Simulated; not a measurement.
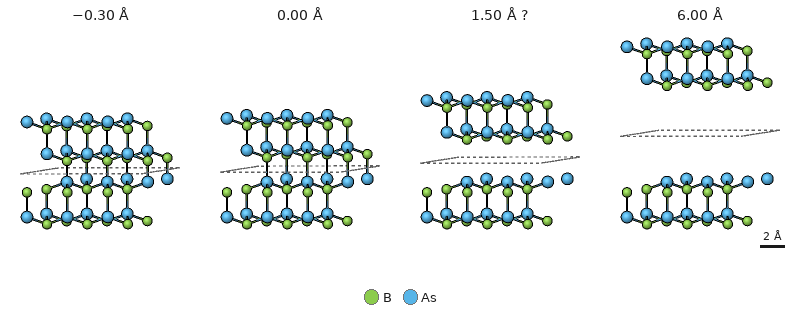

Energy scan for a crystal of BAs (F-43m), in which the crystal is pulled apart rigidly along the normal of the (1 −1 1) plane of the conventional cell, at a cut between a plane of As below and one of B above, 2.07 Å apart. One cut stands in each cell, which starts 8.3 Å high; nothing is relaxed, and the dashed outline marks the cut. Style: ball-and-stick. Shown: the layers on both sides of the cut, from the side, nearly along the cut plane.

The calculation used DFT PBE, scalar-relativistic, plane waves, PAW. Set-up: plane-wave cutoff 420 eV; k-point mesh 9 × 9 × 4; occupations gaussian; smearing width 0.05 eV; no spin polarisation. Energies (free energies at the smearing named) are counted from the cell as listed in its source, which wasn't relaxed.

| opening (Å) | ΔE per area (J/m²) |
| --- | --- |
| −0.30 | 1.371 |
| −0.15 | 0.294 |
| 0.00 | 0.000 |
| 0.25 | 0.324 |
| 0.50 | 1.009 |
| 0.75 | 1.735 |
| 1.00 | 2.388 |
| 1.50 | ? |
| 2.00 | 3.843 |
| 3.00 | 4.108 |
| 4.50 | 4.143 |
| 6.00 | 4.148 |

> Estimate the missing energy from the other rows, and compare with the calculation.

A straight line between the two neighbours gives 3.115 J/m². A cubic through the four nearest rows (0.75, 1.00, 2.00, 3.00) gives, with Lagrange weights, (−0.5333)(1.735) + (1.1250)(2.388) + (0.4500)(3.843) + (−0.0417)(4.108) = 3.319 J/m². The calculation gives 3.344 J/m², so the cubic is 0.025 J/m² too low and the straight line 0.229 J/m² too low, as the curve bends downwards here.

The whole profile:

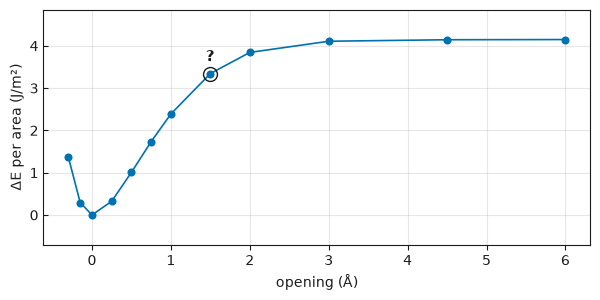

Timing: 12 of the runs behind this (PBE single point; inputs of 6 atoms) took 2.8 to 6 s of wall time each (median 3.7 s), on 2 threads of Arm Neoverse V2 or Intel Xeon Platinum 8488C (Sapphire Rapids). Launch command: `dft run input.yaml --threads 2 --pin off --max-ram 5120MiB --backend cpu --events-out ev --progress --plain --runs-dir out`. The hosts were shared, and the program was a development build.
